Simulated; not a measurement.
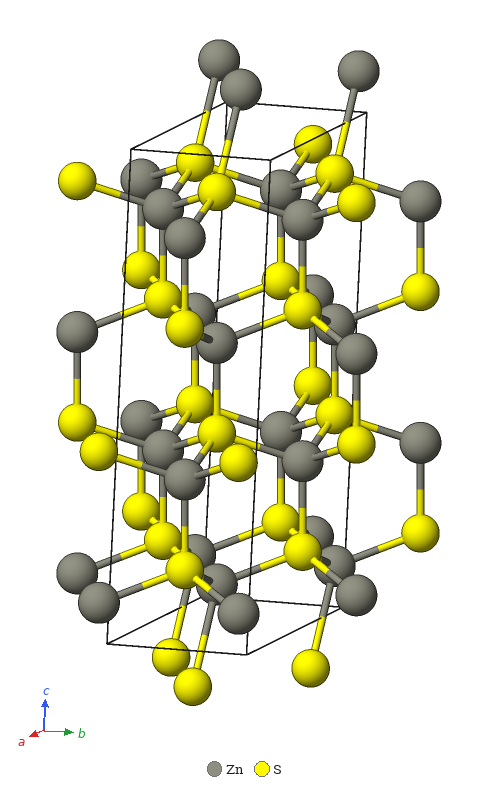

Structure drawing (ball-and-stick), viewed slightly off an axis. Lines trace the edges of the conventional unit cell. Every bond is drawn to its end, so some atoms lie outside the box.

Lattice parameters: a = 6.66 Å, b = 3.85 Å, c = 12.72 Å, α = 90.00°, β = 97.52°, γ = 90.00°.

The composition is ZnS.

### What are the crystal system and the lattice centring?

Base-centred monoclinic.

### Name the space group.

Cm (No. 8).

### What surrounds each S atom?

Four Zn at about 2.4 to 2.9 Å.

### What is Zn bonded to?

Four S at about 2.4 to 2.9 Å.

### What extended units do the bonds make?

The bonds build a three-dimensional framework.

Provenance: a structure as deposited in the Crystallography Open Database. The cell was then strained or its atoms displaced on purpose. It was run through an electronic-structure code as a DFT input.

At this level of theory the cell isn't at rest (force components up to 0.6 eV/Å), so its distances can differ from those at equilibrium, the more so the softer the solid.

Cost: the PBE single point behind this (8 atoms in its input) took 24 s of wall time on 2 threads of Intel Xeon Platinum 8259CL (Skylake/Cascade Lake), with a peak memory of 0.59 GiB. The host was shared, so the time is rough. The program was a development build.
